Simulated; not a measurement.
Single-point calculation, with input and output: Ge$_{8}$CF$_{3}$ (part 1 of 2)

- system: Ge$_{8}$CF$_{3}$ (slab, 24 atoms in the cell)
- method: DFT PBE+D3(BJ), scalar-relativistic, plane waves, PAW, no spin polarisation

The structure derives from an entry of the Crystallography Open Database. It belongs to a series of runs on one base structure; here: the whole at its places in the relaxed adsorbed structure. Figures and captions count atoms from 1; the log counts them from 0 in places.

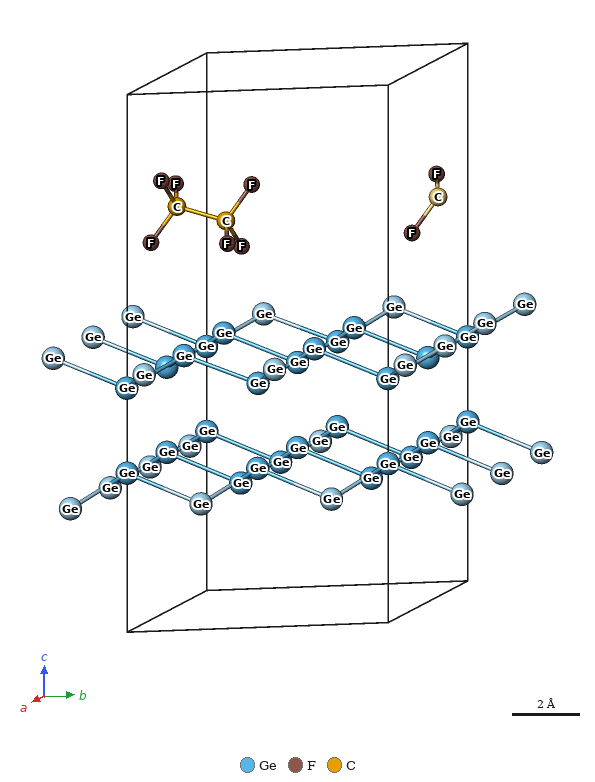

The structure (ball-and-stick view of the cell of the calculation, with the vacuum cut short, seen slightly off an axis; neighbours outside the cell are drawn fainter). An atom can appear more than once, as a periodic image.

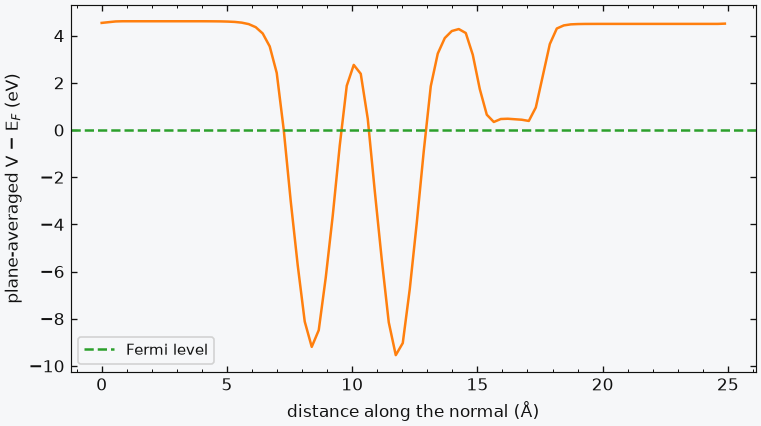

Plane average of the electrostatic potential energy of an electron across the cell, from the Fermi level. The vacuum level lies 4.50 eV above the Fermi level on the upper side and 4.61 eV on the lower.

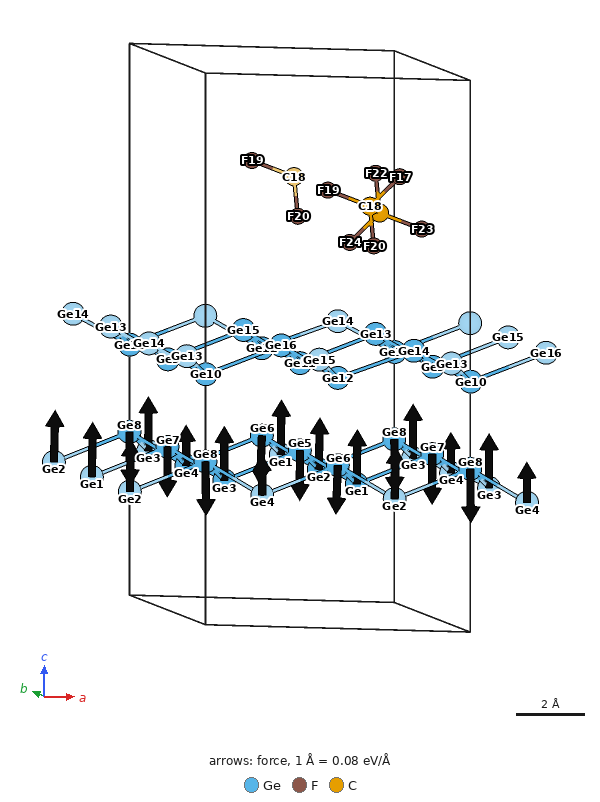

Forces on the atoms as black arrows (ball-and-stick view of the cell of the calculation, with the vacuum cut short, seen slightly off an axis; neighbours outside the cell are drawn fainter; atoms are numbered from 1 in the order of the input); the smallest are left out. The largest act on Ge1, Ge3, Ge8 (0.13 eV/Å); Ge2, Ge5, Ge7 (0.12 eV/Å); Ge6 (0.12 eV/Å); Ge4 (0.10 eV/Å). The geometry is not a stationary point of this energy.

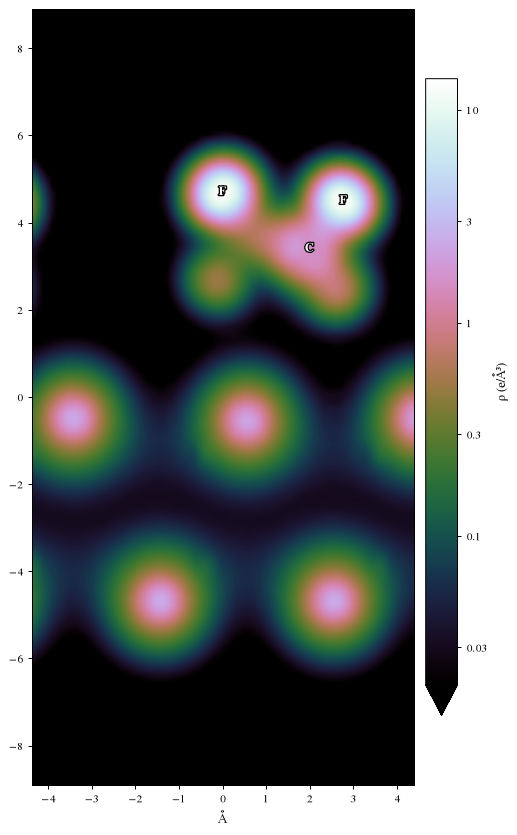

Valence charge density (pseudo) on the (100) plane of the calculation cell, a cut from vacuum to vacuum. Atoms in the plane: F and C. C–F (1.34 Å): ρ is about 2.4 e/Å³ halfway. The density dies away to nearly zero in the vacuum. In a PAW calculation such maps are meaningful between the atoms, not at the nuclei.

The input and output of the run follow.

## Input file
```yaml
crystal:
  lattice:
    - [8.0601468051, 0.0, 0.0]
    - [-4.0300734025, 6.9802918914, 0.0]
    - [0.0, 0.0, 25.1597764426]
  atoms:
    - { symbol: Ge, position: [0.6666666667, 0.3333333333, 0.3179678491] }
    - { symbol: Ge, position: [0.6666666667, 0.8333333333, 0.3179678491] }
    - { symbol: Ge, position: [0.1666666667, 0.3333333333, 0.3179678491] }
    - { symbol: Ge, position: [0.1666666667, 0.8333333333, 0.3179678491] }
    - { symbol: Ge, position: [0.5, 0.5, 0.3506642958] }
    - { symbol: Ge, position: [0.5, 0.0, 0.3506642958] }
    - { symbol: Ge, position: [0.0, 0.5, 0.3506642958] }
    - { symbol: Ge, position: [0.0, 0.0, 0.3506642958] }
    - { symbol: Ge, position: [0.0019502486, 0.5019193569, 0.4539148159] }
    - { symbol: Ge, position: [0.0013367376, -0.0011492267, 0.453892217] }
    - { symbol: Ge, position: [0.5007322365, 0.5002230015, 0.4538861221] }
    - { symbol: Ge, position: [0.4996187222, -0.0009812171, 0.4539479988] }
    - { symbol: Ge, position: [0.8334448065, 0.6662021046, 0.485521982] }
    - { symbol: Ge, position: [0.8346704885, 0.1669953782, 0.4830575609] }
    - { symbol: Ge, position: [0.3344205466, 0.6664174384, 0.4857636059] }
    - { symbol: Ge, position: [0.3343907153, 0.1670735345, 0.4850598264] }
    - { symbol: F, position: [0.7495887081, 0.0547480668, 0.6920616046] }
    - { symbol: C, position: [0.6447982724, 0.0822777865, 0.6552897085] }
    - { symbol: F, position: [0.4688849749, 0.0232354507, 0.6748956083] }
    - { symbol: F, position: [0.629272634, -0.0220426177, 0.6119284225] }
    - { symbol: C, position: [0.7434401667, 0.2997716094, 0.6405515385] }
    - { symbol: F, position: [0.7583050385, 0.4031153021, 0.6840392105] }
    - { symbol: F, position: [0.9195626393, 0.3595419067, 0.6209856199] }
    - { symbol: F, position: [0.6386884102, 0.3277067206, 0.6038157494] }
basis:
  ecutwfc: 420
kpoints:
  mp_grid: { grid: [3, 3, 1] }
hamiltonian:
  xc: pbe
  dispersion: d3bj
scf:
  occupations: { method: gaussian, width: 0.1 }
output:
  forces: true
  eigenvalues: true
  write_density: true
  volumetric_format: npy
efield:
  axis: 3
  dipole_correction: true
  ramp_width: 0.04
```

Launch command:
```bash
dft run input.yaml --threads 4 --pin off --max-ram 10240MiB --backend cpu --events-out ev --progress --plain --runs-dir out
```

## Output
```
Engine: dft, x86_64-unknown-linux-gnu
Pseudopotentials: kind: paw
Pseudopotential: Ge, paw, valence charge 14, recommended cutoff 420 eV (normal), Ge.paw
Pseudopotential: F, paw, valence charge 7, recommended cutoff 420 eV (normal), F.paw
Pseudopotential: C, paw, valence charge 4, recommended cutoff 420 eV (normal), C.paw
Functional definition: PBE
  parameter kappa = 0.804
  parameter beta = 0.06672455060314922
  exchange = pbe_x(kappa = kappa, mu = beta*pi^2/3)
  correlation = pbe_c(beta = beta)
Crystal: 24 atoms, lattice volume = 1415.544 Å³
Basis set: ecut = 420 eV, 27691 PW (Γ), exchange–correlation on 108×108×360 points (8 copies of the dense FFT grid, shifted against one another)
Bands: 165, of which v1, the nominal top of the filled ones, is band 137 counted from 1 (136 counted from 0)
Symmetry: 1 space group operations
Space group: P1 (ITA 1), of the structure as read, at distance tolerance 1.1e-4 Å
k-points: 5 of 9 (time reversal used)
Non-local potential: Ge, projectors of the file, l = 0: 2, l = 1: 2, l = 2: 3, l = 3: 1
Non-local potential: F, projectors of the file, l = 0: 2, l = 1: 2, l = 2: 1
Non-local potential: C, projectors of the file, l = 0: 2, l = 1: 2, l = 2: 1
PAW form: soft (Blöchl's): semilocal exchange-correlation on the pseudo side does not see the compensation charge
PAW one-centre angular grid: Ge, 590 points (default); XC on 64 Gauss nodes
PAW one-centre angular grid: F, 110 points (default); XC on 64 Gauss nodes
PAW one-centre angular grid: C, 110 points (default); XC on 64 Gauss nodes
Initial density: superposition of atomic densities (neutral atoms: chi_scale 0, normalization atom), corrected by the library's trained network
Initial wavefunctions: pseudopotential atomic-orbital guess
Functional: x = pbe(κ = 0.804, μ = 0.2195149727645171), c = pbe(β = 0.06672455060314922)
SCF iter   1: F=—  HF=-74066.411881 eV  |F-HF|=—  |Δ(HF+E_count)|=         —  Δρ=2.16e-3  dr2=1.63e-1  ethr=1.77e-3  p=-0.189 e·Å  D=-2.41e-2 V/Å  ΔV_dip=0.61 eV  dr2_dipole=5.92e-3  V_vac-E_F(+/−)=5.26/4.65 eV  ⟨swp⟩=5.8  Hψ=3439  notcnv=0  defer=34
efield: sawtooth ramp at fractional position 0.9850 (placed from the atoms, in the widest stretch of the axis that holds none; the zero of the levels goes with the place), width 0.0400; the density the first Hamiltonian is built on has a dipole p = -0.189 e·Å; the dipole correction subtracts the counter field D = -2.41e-2 V/Å, which shifts the + side's vacuum level by +0.61 eV against the − side's; the planar-averaged density in the ramp window peaks in size at 1.1e-5 e/Å³
preconditioner: auto → LDOS  [insulator: Δε(μ)=0.108 eV  Ē_g=20.679 eV  σ=0.100 eV  W_gap=0.54  n_scr=226 (ndim 8)  ℏωp=16.0 eV  f_vac=0.629  D(μ)=5.01/eV (n_scr^D=6)  ε∞_Penn≈1.6  β→1.0]
SCF iter   2: F=—  HF=-74066.393318 eV  |F-HF|=—  |Δ(HF+E_count)|=   1.86e-2  Δρ=2.45e-3  dr2=1.14e-1  ethr=5.94e-5  p=0.082 e·Å  D=1.05e-2 V/Å  ΔV_dip=-0.27 eV  dr2_dipole=8.60e-3  V_vac-E_F(+/−)=4.32/4.58 eV  ⟨swp⟩=2.2  Hψ=1675  notcnv=0  defer=99
SCF iter   3: F=—  HF=-74066.373875 eV  |F-HF|=—  |Δ(HF+E_count)|=   1.94e-2  Δρ=1.20e-3  dr2=1.63e-2  ethr=4.16e-5  p=0.029 e·Å  D=3.67e-3 V/Å  ΔV_dip=-0.09 eV  dr2_dipole=1.70e-4  V_vac-E_F(+/−)=4.52/4.61 eV  ⟨swp⟩=3.0  Hψ=1489  notcnv=0  defer=99
SCF iter   4: F=—  HF=-74066.369728 eV  |F-HF|=—  |Δ(HF+E_count)|=   4.15e-3  Δρ=2.07e-4  dr2=6.26e-4  ethr=5.95e-6  p=0.028 e·Å  D=3.58e-3 V/Å  ΔV_dip=-0.09 eV  dr2_dipole=2.67e-5  V_vac-E_F(+/−)=4.52/4.61 eV  ⟨swp⟩=2.4  Hψ=1515  notcnv=0  defer=78
SCF iter   5: F=—  HF=-74066.369664 eV  |F-HF|=—  |Δ(HF+E_count)|=   6.39e-5  Δρ=4.55e-5  dr2=4.90e-5  ethr=2.28e-7  p=0.034 e·Å  D=4.40e-3 V/Å  ΔV_dip=-0.11 eV  dr2_dipole=5.54e-6  V_vac-E_F(+/−)=4.50/4.61 eV  ⟨swp⟩=2.8  Hψ=1412  notcnv=0  defer=78
SCF iter   6: F=—  HF=-74066.369465 eV  |F-HF|=—  |Δ(HF+E_count)|=   1.99e-4  Δρ=1.95e-5  dr2=4.31e-6  ethr=1.79e-8  p=0.035 e·Å  D=4.46e-3 V/Å  ΔV_dip=-0.11 eV  dr2_dipole=7.77e-8  V_vac-E_F(+/−)=4.50/4.61 eV  ⟨swp⟩=2.0  Hψ=1450  notcnv=0  defer=66
SCF iter   7: F=—  HF=-74066.369471 eV  |F-HF|=—  |Δ(HF+E_count)|=   6.81e-6  Δρ=1.28e-5  dr2=1.97e-6  ethr=1.57e-9  p=0.035 e·Å  D=4.48e-3 V/Å  ΔV_dip=-0.11 eV  dr2_dipole=2.53e-9  V_vac-E_F(+/−)=4.50/4.61 eV  ⟨swp⟩=3.0  Hψ=1570  notcnv=0  defer=66
SCF iter   8: F=-74066.369472 eV  HF=-74066.369472 eV  |F-HF|=2.93e-7  |Δ(HF+E_count)|=   7.12e-7  Δρ=2.42e-6  dr2=8.48e-8  ethr=3.65e-11  p=0.035 e·Å  D=4.46e-3 V/Å  ΔV_dip=-0.11 eV  dr2_dipole=3.22e-11  V_vac-E_F(+/−)=4.50/4.61 eV  ⟨swp⟩=15.6  Hψ=4573  notcnv=0
SCF 1 converged in 8 iterations: F = -74066.369472 eV  dr2 = 8.48e-8
  greatest PAW one-centre occupation: 0.998 electrons in one spin orbital (limit 2), on the Ge atom at site 12 (counted from 0), in its partial waves of l = 2
SCF converged after 8 iterations
Free energy (F): -74066.369472 eV
Harris-Foulkes:  -74066.369472 eV  (|F-HF|=2.93e-7)
Internal energy: -74066.350884 eV  (E = F + TS)
E sigma→0 (E₀):  -74066.360178 eV
Entropy (-TS):   -0.018589 eV (-0.775 meV/atom)
Fermi energy:    -0.741096 eV
Dipole field:    D = 0.004460 V/Å  (p = 0.034893 e·Å, saw-weighted, corrected)
Work function:   Φ+ = 4.4992 eV   Φ− = 4.6114 eV
Levels:          The Fermi level and band energies are counted from a zero that moves with the ramp; work functions are not
--- Per-component energies (eV) ---
  E_band       = -5059.029867
  E_kinetic    = 3176.757580
  E_local      = -242081.247155  (includes V_loc(G=0)·N_el)
  E_nonlocal   = 7167.137406
  E_hartree    = 116898.464576
  E_xc         = -1768.510350
  E_vxc        = -1744.689497  (∫ρ·V_xc dr)
  E_paw        = -33696.424463  (= ΣΔE_a)
  E_vpaw       = -5375.680312  (= ΣTr[D̂ρ^β])
  E_aug_tail   = 0.017110  (compensation charges beyond the density's cutoff)
  E_efield     = 0.000078  (sawtooth field / dipole correction)
  E_vefield    = 1.791511  (∫n·V_field dr)
  E_ewald      = 76241.185883
  E_disp       = -3.731547  (pairwise vdW)
  E_smearing   = -0.018589  (= −TS)
  E_closure    = 0.000000  (closes the sum)
  Σ components = -74066.369472   (vs F -74066.369472, Δ=0.00e0)
```

Run time: the PBE+D3(BJ) single point behind this (24 atoms in its input) took 40 s (wall time) on 4 threads of Intel Xeon Platinum 8259CL (Skylake/Cascade Lake), with a peak memory of 4.1 GiB. The host was shared, and the program was a development build.
